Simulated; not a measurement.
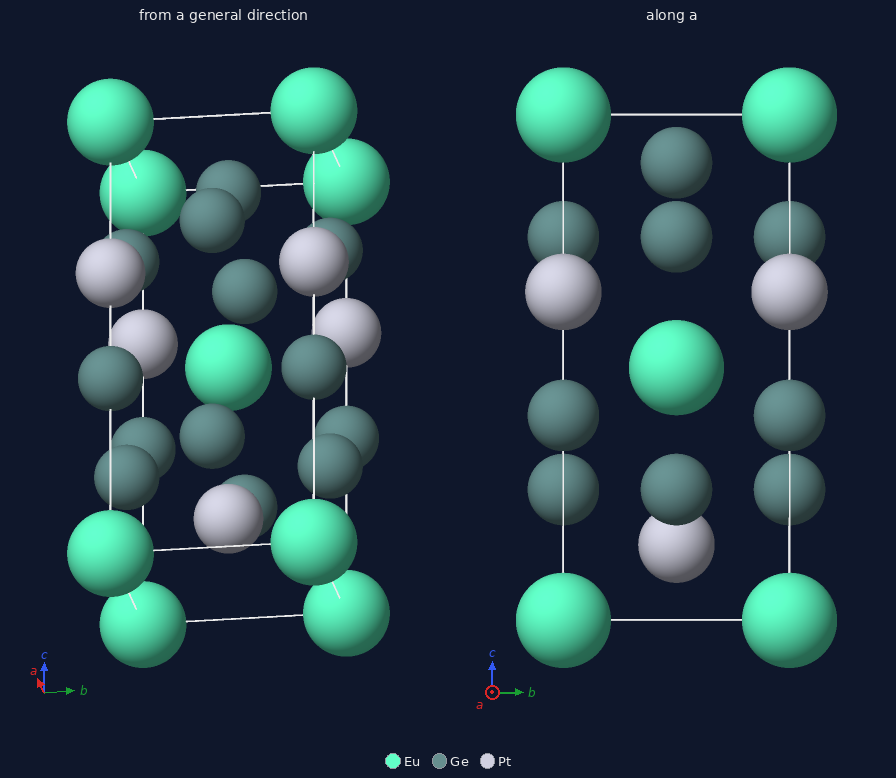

The figure gives a spheres-only picture of the atoms, viewed from a general direction and along the a axis. One conventional unit cell is framed, with atoms on its boundary repeated.

Q: What ratio of elements does the structure have?

A: EuGe₃Pt. The cell holds 2 Eu, 6 Ge, 2 Pt, counting shared atoms by their share.

Q: To which lattice type does it belong?

A: Body-centred tetragonal.

Q: Which of the 230 space groups is it?

A: I4mm (No. 107), with Eu on 2a, Ge on 2a, Ge on 4b and Pt on 2a.

The structure comes from a measured structure from the Crystallography Open Database. The geometry was optimised with DFT r2SCAN, scalar-relativistic, plane waves, PAW.

Timing: the r2SCAN cell relaxation behind this needed 3.4 min (wall time) on 8 threads of Intel Xeon Platinum 8259CL (Skylake/Cascade Lake). Shared host; development build.
